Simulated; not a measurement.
**VSi₃₅ (charge +1): geometry relaxation (part 4 of 4)**

The same run, continued: VSi₃₅ (defect cell, 36 atoms in the cell, total charge +1); DFT PBE, scalar-relativistic, plane waves, PAW, spin-polarised; cutoff 420 eV, 2×2×2 k-mesh, Gaussian smearing of 0.02 eV, collinear spins. The structure derives from a Materials Project entry. It belongs to a series of runs on one base structure; here: V on a Si site (f), charge +1, atoms relaxed at the host's cell.

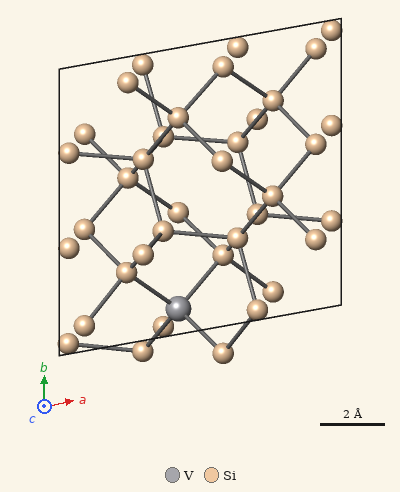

*The geometry at step 4 of the log (ball-and-stick view of the cell of the calculation, along the c axis; bonded neighbours outside the cell are drawn too).*

### Results in brief

| quantity | value |
| --- | --- |
| outcome | converged |
| electrons treated | 152 |
| free energy | −25168.3651 eV |
| Fermi energy | 5.961 eV |
| gap on the k-point mesh | 0.32 eV |
| net moment of the cell | 0.00 μB |
| integrated absolute moment | 0.00 μB |
| final volume | 735.84 Å³ |
| largest force (length of the vector) at the end | 0.024 eV/Å |
| hardware | 4 threads of Arm Neoverse V2, 24 GiB of memory available, shared host |
| wall time | 2.8 min (CPU time 11 min) |
| peak memory | 2 GiB |

### Remarks

The program warns: starting moments were lost or changed. The cell is charged and computed with a neutralising background, so its energy and pressure depend on the cell and aren't those of a real crystal.
